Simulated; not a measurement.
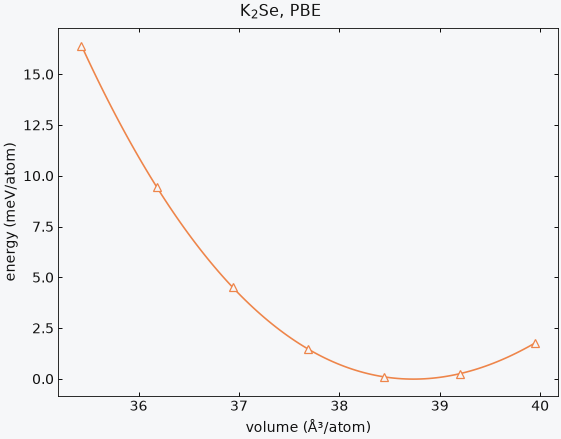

The plot gives the computed energy against volume for K₂Se, space group Fm-3m (No. 225).

Starting cell:
```cif
data_structure
_symmetry_space_group_name_H-M 'P 1'
_symmetry_Int_Tables_number 1
_cell_length_a 5.4278
_cell_length_b 5.4278
_cell_length_c 5.4278
_cell_angle_alpha 60.000
_cell_angle_beta 60.000
_cell_angle_gamma 60.000
_cell_volume 113.07
loop_
_atom_site_label
_atom_site_type_symbol
_atom_site_fract_x
_atom_site_fract_y
_atom_site_fract_z
_atom_site_occupancy
Se1 Se 0.00000 0.00000 0.00000 1
K1 K 0.75000 0.75000 0.75000 1
K2 K 0.25000 0.25000 0.25000 1
```

Computed with an electronic-structure code: plane-wave DFT, no spin polarisation; energies at scaled volumes of the given cell, shape and fractions fixed, counted from the fit's minimum, third-order Birch-Murnaghan fit. Level: PBE.

- k mesh: 6×6×6
- occupations: Fermi–Dirac
- smearing width: 0.05 eV
- potentials: built-in PAW
- wave cutoff: 420 eV
- density cutoff: 1680 eV

This calculation gives: equilibrium volume 38.74 Å³/atom and bulk modulus 15.9 GPa.

Now Se is replaced by S on all its sites, which gives K₂S in the same structure. What happens?

The equilibrium volume falls from 38.74 to 34.64 Å³/atom (−11 %) and the bulk modulus rises from 15.9 to 18.3 GPa (+15 %).

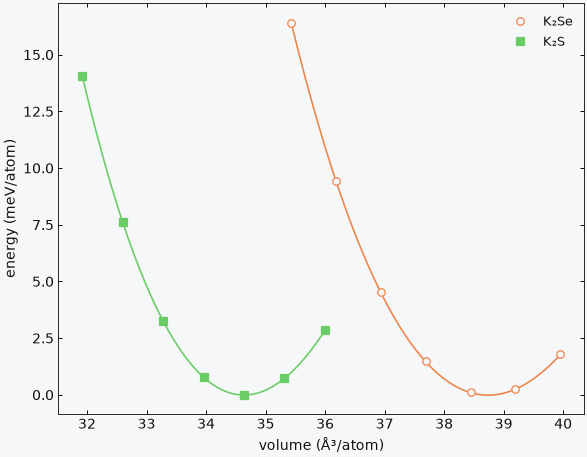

The two results together.

V0 and the bulk modulus come from third-order Birch–Murnaghan fits.

Run times: of two timed runs behind this (PBE equation of state; inputs of 3 atoms), the shorter took 6.2 s of wall time and the longer 8.8 s, on 2 threads of Arm Neoverse V1 or Arm Neoverse V2. The hosts were shared, and the program was a development build.
